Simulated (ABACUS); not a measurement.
**Geometry relaxation of GaN (part 2 of 2)**

Continued. System: GaN (F-43m, 2 atoms in the cell). Method: Kohn-Sham DFT of a periodic cell, PBE, unnamed-code NC PBE, no spin polarisation (ABACUS 3.10.1); cutoff 1360.57 eV, 9×9×9 k-mesh, fermi-dirac of 0.05 eV. The structure derives from a Materials Project entry.

Geometry of the input (Å; fractional positions):
```
0.0000  2.2535  2.2535
2.2535  0.0000  2.2535
2.2535  2.2535  0.0000
Ga 0.0000  0.0000  0.0000
N  0.2500  0.2500  0.2500
```

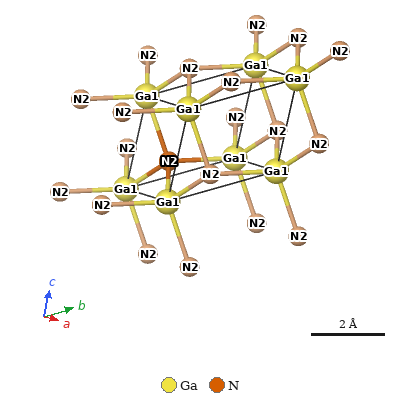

The geometry at step 1 of the log (ball-and-stick view of the cell of the calculation, seen slightly off an axis; neighbours outside the cell are drawn fainter; atoms are numbered from 1 in the order of the input).

### What the program printed, continued
```
----------------------------------------------------------
     Energy           Rydberg                 eV
----------------------------------------------------------
 E_KohnSham     -174.4355013976      -2373.3167524948
 E_Harris       -174.5867482867      -2375.3745719907
 E_Fermi        0.6951470401         9.4579606935
----------------------------------------------------------

 LCAO ALGORITHM --------------- ION=   1  ELEC=   2--------------------------------

 Density error is 0.0832431825398
----------------------------------------------------------
     Energy           Rydberg                 eV
----------------------------------------------------------
 E_KohnSham     -174.5991373152      -2375.5431333707
 E_Harris       -174.8085270120      -2378.3920263505
 E_Fermi        0.8984969654         12.2246783646
----------------------------------------------------------

 LCAO ALGORITHM --------------- ION=   1  ELEC=   3--------------------------------

 Density error is 0.0160346448972
----------------------------------------------------------
     Energy           Rydberg                 eV
----------------------------------------------------------
 E_KohnSham     -174.6512202143      -2376.2517575677
 E_Harris       -174.6268823026      -2375.9206232912
 E_Fermi        0.8060357508         10.9666790023
----------------------------------------------------------

 LCAO ALGORITHM --------------- ION=   1  ELEC=   4--------------------------------

 Density error is 0.00230607029068
----------------------------------------------------------
     Energy           Rydberg                 eV
----------------------------------------------------------
 E_KohnSham     -174.6517777365      -2376.2593430462
 E_Harris       -174.6233757112      -2375.8729136673
 E_Fermi        0.8013914939         10.9034906462
----------------------------------------------------------

 LCAO ALGORITHM --------------- ION=   1  ELEC=   5--------------------------------

 Density error is 0.000538661729366
----------------------------------------------------------
     Energy           Rydberg                 eV
----------------------------------------------------------
 E_KohnSham     -174.6517801866      -2376.2593763810
 E_Harris       -174.6440942375      -2376.1548036791
 E_Fermi        0.8014724941         10.9045927104
----------------------------------------------------------

 LCAO ALGORITHM --------------- ION=   1  ELEC=   6--------------------------------

 Density error is 0.00010634266872
----------------------------------------------------------
     Energy           Rydberg                 eV
----------------------------------------------------------
 E_KohnSham     -174.6517806070      -2376.2593821004
 E_Harris       -174.6498302909      -2376.2328466896
 E_Fermi        0.8016830395         10.9074573275
----------------------------------------------------------

 LCAO ALGORITHM --------------- ION=   1  ELEC=   7--------------------------------

 Density error is 2.23074514684e-05
----------------------------------------------------------
     Energy           Rydberg                 eV
----------------------------------------------------------
 E_KohnSham     -174.6517806250      -2376.2593823454
 E_Harris       -174.6518765228      -2376.2606871018
 E_Fermi        0.8017316399         10.9081185691
----------------------------------------------------------

 LCAO ALGORITHM --------------- ION=   1  ELEC=   8--------------------------------

 Density error is 6.08117845972e-07
----------------------------------------------------------
     Energy           Rydberg                 eV
----------------------------------------------------------
 E_KohnSham     -174.6517806255      -2376.2593823524
 E_Harris       -174.6517984727      -2376.2596251763
 E_Fermi        0.8017318500         10.9081214281
----------------------------------------------------------

 LCAO ALGORITHM --------------- ION=   1  ELEC=   9--------------------------------

 Density error is 1.8708103827e-07
----------------------------------------------------------
     Energy           Rydberg                 eV
----------------------------------------------------------
 E_KohnSham     -174.6517806255      -2376.2593823525
 E_Harris       -174.6517757060      -2376.2593154202
 E_Fermi        0.8017310246         10.9081101984
----------------------------------------------------------

 LCAO ALGORITHM --------------- ION=   1  ELEC=  10--------------------------------

 Density error is 1.9921974219e-08
----------------------------------------------------------
     Energy           Rydberg                 eV
----------------------------------------------------------
 E_KohnSham     -174.6517806255      -2376.2593823525
 E_KS(sigma->0) -174.6517806254      -2376.2593823518
 E_Harris       -174.6517805003      -2376.2593806493
 E_band         0.1367674528         1.8608166596
 E_one_elec     -54.5600887355       -742.3280901890
 E_Hartree      44.3506414082        603.4214331057
 E_xc           -49.0593391284       -667.4865522612
 E_Ewald        -115.3829941695      -1569.8661730066
 E_entropy(-TS) -0.0000000001        -0.0000000013
 E_descf        0.0000000000         0.0000000000
 E_exx          0.0000000000         0.0000000000
 E_Fermi        0.8017312022         10.9081126145
----------------------------------------------------------

 charge density convergence is achieved
 final etot is -2376.2593824 eV
 EFERMI = 10.908112615 eV

 STATE ENERGY(eV) AND OCCUPATIONS    NSPIN == 1
 1/35 kpoint (Cartesian) = 0.0000 0.0000 0.0000 (685 pws)
       1       -5.56859     0.00274348
       2       -3.48900     0.00274348
       3       -3.48900     0.00274348
       4       -3.48900     0.00274348
       5       -3.21213     0.00274348
       6       -3.21213     0.00274348
       7        10.0752     0.00274348
       8        10.0752     0.00274348
       9        10.0752     0.00274348
      10        11.6676    6.94380e-10
      11        20.1612    1.16741e-83
      12        20.1612    1.16741e-83
      13        20.1612    1.16741e-83

 2/35 kpoint (Cartesian) = 0.024380 0.024380 0.024380 (678 pws)
       1       -5.45402      0.0219479
       2       -3.47430      0.0219479
       3       -3.47430      0.0219479
       4       -3.43330      0.0219479
       5       -3.21329      0.0219479
       6       -3.21329      0.0219479
       7        8.77649      0.0219479
       8        9.94953      0.0219479
       9        9.94953      0.0219479
      10        12.6398    1.99726e-17
      11        19.5818    1.00718e-77
      12        20.3513    2.08575e-84
      13        20.3513    2.08575e-84

 3/35 kpoint (Cartesian) = 0.048760 0.048760 0.048760 (680 pws)
       1       -5.17955      0.0219479
       2       -3.44265      0.0219479
       3       -3.44265      0.0219479
       4       -3.21008      0.0219479
       5       -3.21008      0.0219479
       6       -3.19450      0.0219479
       7        6.78287      0.0219479
       8        9.65435      0.0219479
       9        9.65435      0.0219479
      10        13.7544    4.15379e-27
      11        18.7949    6.87496e-71
      12        20.6100    1.17915e-86
      13        20.6100    1.17915e-86

 4/35 kpoint (Cartesian) = 0.073140 0.073140 0.073140 (674 pws)
       1       -4.94801      0.0219479
       2       -3.41961      0.0219479
       3       -3.41961      0.0219479
       4       -3.19237      0.0219479
       5       -3.19237      0.0219479
       6       -2.65047      0.0219479
       7        4.83015      0.0219479
       8        9.35247      0.0219479
       9        9.35247      0.0219479
      10        14.3374    3.58548e-32
      11        18.5576    7.91507e-69
      12        20.5124    8.30799e-86
      13        20.5124    8.30799e-86

 5/35 kpoint (Cartesian) = 0.097521 0.097521 0.097521 (684 pws)
       1       -4.85247      0.0219479
       2       -3.41280      0.0219479
       3       -3.41280      0.0219479
       4       -3.17188      0.0219479
       5       -3.17188      0.0219479
       6       -2.01937      0.0219479
       7        3.45455      0.0219479
       8        9.17406      0.0219479
       9        9.17406      0.0219479
      10        14.4916    1.64305e-33
      11        18.6395    1.53852e-69
      12        20.2971    6.15927e-84
      13        20.2971    6.15927e-84

 6/35 kpoint (Cartesian) = 0.0000 0.0000 0.048760 (677 pws)
       1       -5.41595      0.0164609
       2       -3.46070      0.0164609
       3       -3.46070      0.0164609
       4       -3.43336      0.0164609
       5       -3.22169      0.0164609
       6       -3.20407      0.0164609
       7        8.77856      0.0164609
       8        9.70650      0.0164609
       9        9.70650      0.0164609
      10        12.9522    2.89524e-20
      11        19.1734    2.66314e-74
      12        20.5509    2.88764e-86
      13        20.5509    2.88764e-86

[... levels at 29 further k points ...]

 correction force for each atom along direction 1 is -0.0347681
 correction force for each atom along direction 2 is -0.00873057
 correction force for each atom along direction 3 is -0.0102368
------------------------------------------------------------------------------------------
 TOTAL-FORCE (eV/Angstrom)
------------------------------------------------------------------------------------------
                       Ga1         0.0000000000         0.0000000000         0.0000000000
                        N1         0.0000000000         0.0000000000         0.0000000000
------------------------------------------------------------------------------------------

----------------------------------------------------------------
 TOTAL-STRESS (KBAR)
----------------------------------------------------------------
         1.6335781549         0.0000000000         0.0000000000
         0.0000000000         1.6335781549        -0.0000000000
        -0.0000000000         0.0000000000         1.6335781549
----------------------------------------------------------------
 TOTAL-PRESSURE: 1.633578 KBAR

 --------------------------------------------
 !FINAL_ETOT_IS -2376.2593823524894106 eV
 --------------------------------------------
```

### File opt.log
```
      Step          Energy          fmax
BFGS:    0    -2376.244451        0.441571
BFGS:    1    -2376.251591        0.316430
BFGS:    2    -2376.259382        0.012064
```

### Standard output
```
ABACUS v3.10.1

               Atomic-orbital Based Ab-initio Computation at UStc

%%%%%%%%%%%%%%%%%%%%%%%%%%%%%%%%%%%%%%%%%%%%%%%%%%%%%%%%%%%%%%%%%%%%%%%%%%%%%%%%%%%%%%%%%%%%%%%%%%%%%%%%%
 Warning: the number of valence electrons in pseudopotential > 3 for Ga: [Ar] 3d10 4s2 4p1
 Pseudopotentials with additional electrons can yield (more) accurate outcomes, but may be less efficient.
 If you're confident that your chosen pseudopotential is appropriate, you can safely ignore this warning.
%%%%%%%%%%%%%%%%%%%%%%%%%%%%%%%%%%%%%%%%%%%%%%%%%%%%%%%%%%%%%%%%%%%%%%%%%%%%%%%%%%%%%%%%%%%%%%%%%%%%%%%%%

 UNIFORM GRID DIM        : 40 * 40 * 40
 UNIFORM GRID DIM(BIG)   : 8 * 8 * 8
 ---------------------------------------------------------
 Self-consistent calculations for electrons
 ---------------------------------------------------------
 SPIN    KPOINTS         PROCESSORS  THREADS     NBASE
 1       35              4           4           63
 ---------------------------------------------------------
 Use Systematically Improvable Atomic bases
 ---------------------------------------------------------
 ELEMENT ORBITALS        NBASE       NATOM       XC
 Ga      3s3p3d1f-8au    34          1
 N       3s3p2d1f-6au    29          1
 ---------------------------------------------------------
 Initial plane wave basis and FFT box
 ---------------------------------------------------------
 -------------------------------------------
 SELF-CONSISTENT :
 -------------------------------------------
 START CHARGE      : atomic
 ITER       ETOT/eV          EDIFF/eV         DRHO
 GV1     -2.37331675e+03   0.00000000e+00   1.2036e-01
 GV2     -2.37554313e+03  -2.22638088e+00   8.3243e-02
 GV3     -2.37625176e+03  -7.08624197e-01   1.6035e-02
 GV4     -2.37625934e+03  -7.58547855e-03   2.3061e-03
 GV5     -2.37625938e+03  -3.33347642e-05   5.3866e-04
 GV6     -2.37625938e+03  -5.71944912e-06   1.0634e-04
 GV7     -2.37625938e+03  -2.44964939e-07   2.2307e-05
 GV8     -2.37625938e+03  -7.05529033e-09   6.0812e-07
 GV9     -2.37625938e+03  -4.40834802e-11   1.8708e-07
 GV10    -2.37625938e+03   1.16009159e-12   1.9922e-08
----------------------------------------------------------------
 TOTAL-STRESS (KBAR)
----------------------------------------------------------------
         1.6335781549         0.0000000000         0.0000000000
         0.0000000000         1.6335781549        -0.0000000000
        -0.0000000000         0.0000000000         1.6335781549
----------------------------------------------------------------
 TOTAL-PRESSURE: 1.633578 KBAR
```

### Trajectory as extended XYZ (Å, eV, eV/Å), 3 frames, from step=0 to step=2
```
2
Lattice="0.0000 2.2535 2.2535 2.2535 0.0000 2.2535 2.2535 2.2535 0.0000" Properties=species:S:1:pos:R:3:forces:R:3 step=0 energy=-2376.24445 pressure_GPa=6.18
Ga    0.0000    0.0000    0.0000    0.0000   0.0000   0.0000
N     1.1267    1.1267    1.1267    0.0000   0.0000   0.0000
2
Lattice="0.0000 2.2606 2.2606 2.2606 0.0000 2.2606 2.2606 2.2606 0.0000" Properties=species:S:1:pos:R:3:forces:R:3 step=1 energy=-2376.25159 pressure_GPa=4.39
Ga    0.0000    0.0000    0.0000    0.0000   0.0000   0.0000
N     1.1303    1.1303    1.1303    0.0000   0.0000   0.0000
2
Lattice="0.0000 2.2787 2.2787 2.2787 -0.0000 2.2787 2.2787 2.2787 -0.0000" Properties=species:S:1:pos:R:3:forces:R:3 step=2 energy=-2376.25938 pressure_GPa=0.16
Ga    0.0000    0.0000    0.0000    0.0000   0.0000   0.0000
N     1.1394    1.1394    1.1394    0.0000   0.0000   0.0000
```

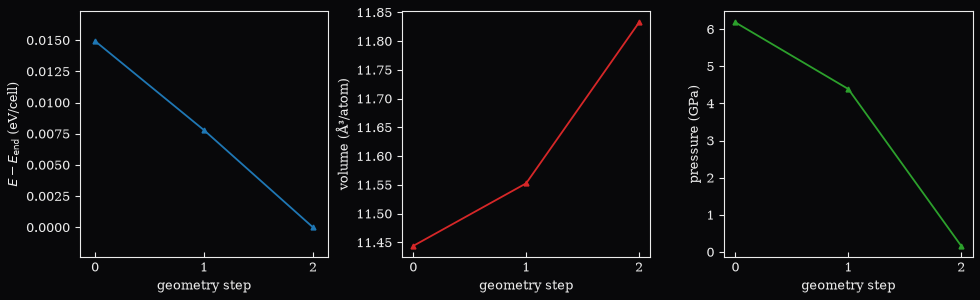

Progress of the relaxation, step by step (steps are counted from 0).

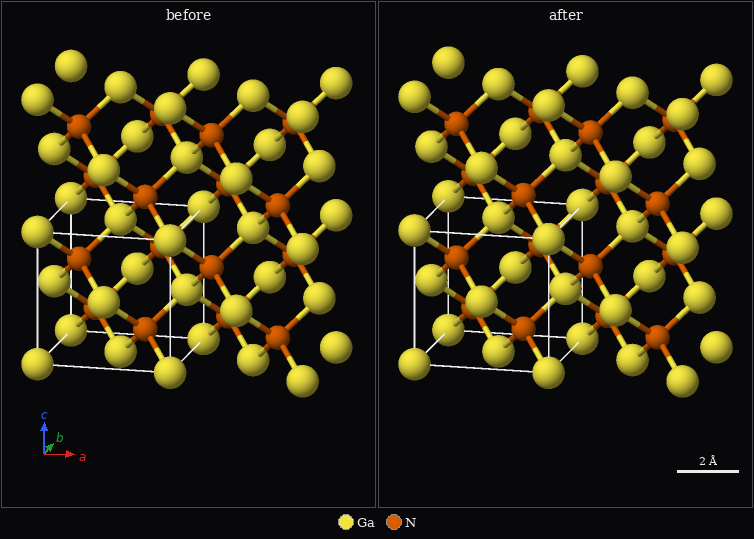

Before (left) and after (right) the relaxation, at one scale (ball-and-stick view of the cell 4 times as large as that of the calculation, set on its symmetry axes, repeated 2 × 1 × 2, seen slightly off an axis). No atom moves by more than 0.005 Å relative to the cell. The volume changes by +3.4 %, with a = b = c 4.507 → 4.557 Å (+1.1 %). Distances before and after: Ga1–N2 1.952 → 1.973 Å. The space group stays F-43m (No. 216). After 2 geometry steps the energy has fallen by 14.9 meV per cell of the calculation. All forces vanish by symmetry, so only the cell relaxes. Pressure: 6.18 GPa at the start and 0.16 GPa at the end. (Atoms are counted from 1 in the order of the input.)

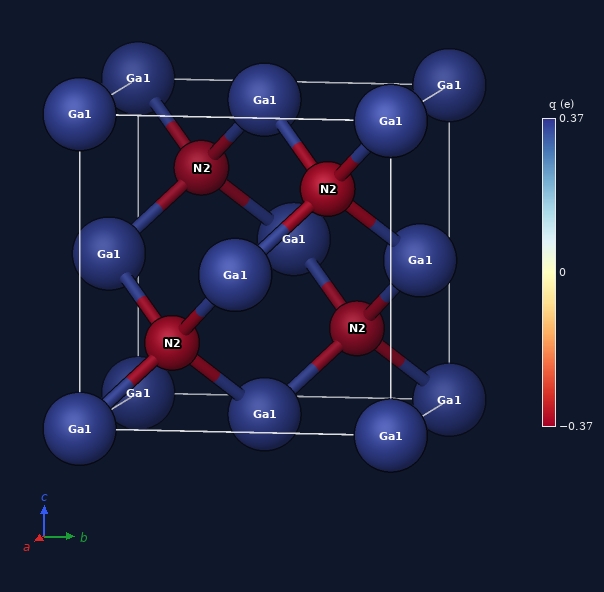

Mulliken charges, as the colour of each atom (ball-and-stick view of the cell 4 times as large as that of the calculation, set on its symmetry axes, seen slightly off an axis; atoms are numbered from 1 in the order of the input). By element: Ga +0.35 and N −0.35 e.

### Results in brief

- outcome: converged
- space group (tolerance 0.01 Å): F-43m (216)
- electrons treated: 18
- free energy: −2376.2594 eV
- Fermi energy: 10.908 eV
- gap on the k-point mesh: 1.59 eV
- pressure: 0.16 GPa
- final volume: 23.66 Å³
- largest force (length of the vector) at the end: under 0.001 eV/Å
- final cell: a = 3.223 Å, b = 3.223 Å, c = 3.223 Å, α = 60.00°, β = 60.00°, γ = 60.00°

Points of doubt noted for this run: home made orbitals.

Hardware used: 4 MPI ranks of AMD EPYC 9R14 (Zen 4). The host was shared with other jobs.
